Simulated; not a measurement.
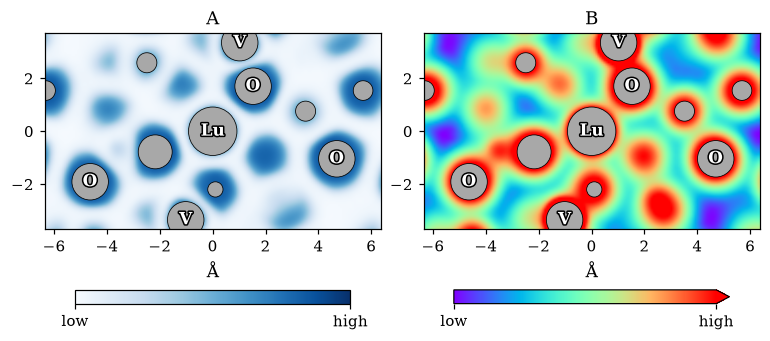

LuVO₄: 2 fields on the (111) plane of the conventional cell, with unlabelled colour scales. Grey discs cover the atomic cores.

Space group I4₁/a; a cell that goes back to a database of computed crystals (as listed there, or changed since), not necessarily the ambient phase; computed without spin polarisation.

All numbers below come from DFT PBEsol, scalar-relativistic, plane waves, PAW.

Question: Which field does each panel show? The fields are: electron localisation function and valence pseudo-density.

Answer: Panel A: electron localisation function. Panel B: valence pseudo-density. From the grid: V–O (1.72 Å): ρ at the midpoint is about 1.3 e/Å³; the ELF peaks at about 0.80 in the valence shell of O, 0.5 Å from its nucleus, and is about 0.30 at the midpoint. Lu–O (2.29 Å): ρ at the midpoint is about 0.41 e/Å³; the ELF peaks at about 0.85 in the valence shell of O, 0.6 Å from its nucleus, and drops to about 0.10 between the two atoms: no shared electron pair shows on this line.

The PBEsol cell relaxation behind this (12 atoms in its input) took 61 s on 4 threads of Arm Neoverse V2, with a peak memory of 0.8 GiB. Launch command: `dft run input.yaml --threads 4 --pin off --max-ram 10240MiB --backend cpu --events-out ev --progress --plain --runs-dir out`. The host was shared with other jobs. The program was a development build.
